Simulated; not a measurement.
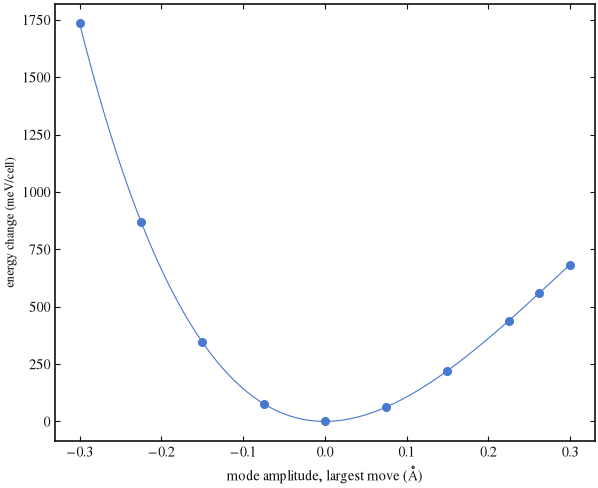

The picture above shows the energy change against mode amplitude for InP, space group P6_3mc (No. 186).

Starting cell:
```yaml
crystal:
  lattice:
    - [4.16811, 0.00000, 0.00000]
    - [-2.08406, 3.60969, 0.00000]
    - [0.00000, 0.00000, 6.83999]
  atoms:
    - { symbol: In, position: [0.66667, 0.33333, 0.50020] }
    - { symbol: In, position: [0.33333, 0.66667, 0.00020] }
    - { symbol: P, position: [0.66667, 0.33333, 0.87480] }
    - { symbol: P, position: [0.33333, 0.66667, 0.37480] }
```

Displacement pattern for amplitude 1 (x, y, z for each atom, in the order of the cell):
```
atom     x     y      z
 In1  0.00  0.00  -0.27
 In2  0.00  0.00  -0.27
  P3  0.00  0.00   1.00
  P4  0.00  0.00   1.00
```

Calculation: a normal mode of the cell frozen into a crystal at growing amplitude, by plane-wave density functional theory with PAW datasets, free energies less that of the undisturbed cell; scalar-relativistic. Level: PBE, no spin polarisation.

| setting | value |
| --- | --- |
| wave cutoff | 420 eV |
| k mesh | 6×6×4 |
| occupations | Gaussian |
| smearing width | 0.05 eV |
| k shift | (0, 0, 0) (mesh steps) |
| start | as given |

### Is the starting structure at a minimum along this coordinate?

Yes: the energy rises on both sides of the starting structure, which is therefore a minimum along this path.

### What does the calculation give for the harmonic force constant k (E = k x²/2 near the start)?

24.7 eV/Å².

Caveats: reference crystal is not relaxed.

The computed values:

```csv
"mode amplitude, largest move (Å)",energy change (meV/cell)
-0.3000,1734.0
-0.2250,871.0
-0.1500,346.2
-0.0750,77.3
0.0000,0.0
0.0750,62.4
0.1500,221.0
0.2250,438.6
0.2625,559.5
0.3000,683.4
```

Timing: 10 of the runs behind this (PBE single point; inputs of 4 atoms) needed 1.6 to 2.1 s of wall time each (median 1.7 s), on 2 threads of Intel Xeon Platinum 8488C (Sapphire Rapids). Launch command: `dft run input.yaml --threads 2 --pin off --max-ram 5120MiB --backend cpu --events-out ev --progress --plain --runs-dir out`. The hosts were shared, and the program was a development build.
